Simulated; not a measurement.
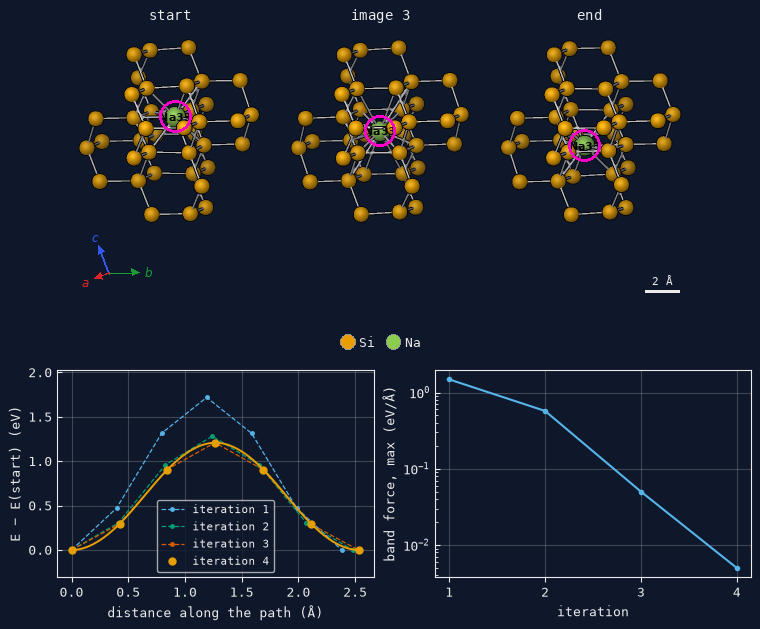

NEB run on a defect cell of composition NaSi₃₂ (cell charge +1) (33 atoms in the cell). Images are numbered from 0 (start) to 6 (end). The plot follows the band through its iterations. Style: ball-and-stick. Shown: the atoms within 5.4 Å of the middle of the path, from a free direction. The moving atom is ringed, with any periodic copies. Bonds to atoms that aren't drawn are left out.

Computed with DFT PBEsol, scalar-relativistic, plane waves, PAW. Settings: plane-wave cutoff 420 eV; k-point mesh 2 × 2 × 2; Gaussian smearing 0.02 eV; 5 movable images; climbing image.

Question: Did the band converge, and can the barrier be trusted?

Answer: The run is converged, with reservations. The band converged in 4 iterations. The largest component of the band force went from 1.5 to 0.005 eV/Å. The climbing image converged on the top of the path. Its curvatures weren't checked. The first iteration put the highest image at 1.72 eV. The barrier is about 1.21 eV in both directions, with image 3 at the top; the ends have the same energy.

Limits of the set-up: the cell is charged, on a uniform background, and energies carry no finite-size correction.

Time and hardware: the PBEsol path search behind this (33 atoms in its input) took 1.7 min (wall time) on 8 threads of Intel Xeon Platinum 8259CL (Skylake/Cascade Lake), with a peak memory of 3.1 GiB. The host was shared with other jobs. The program was a development build.
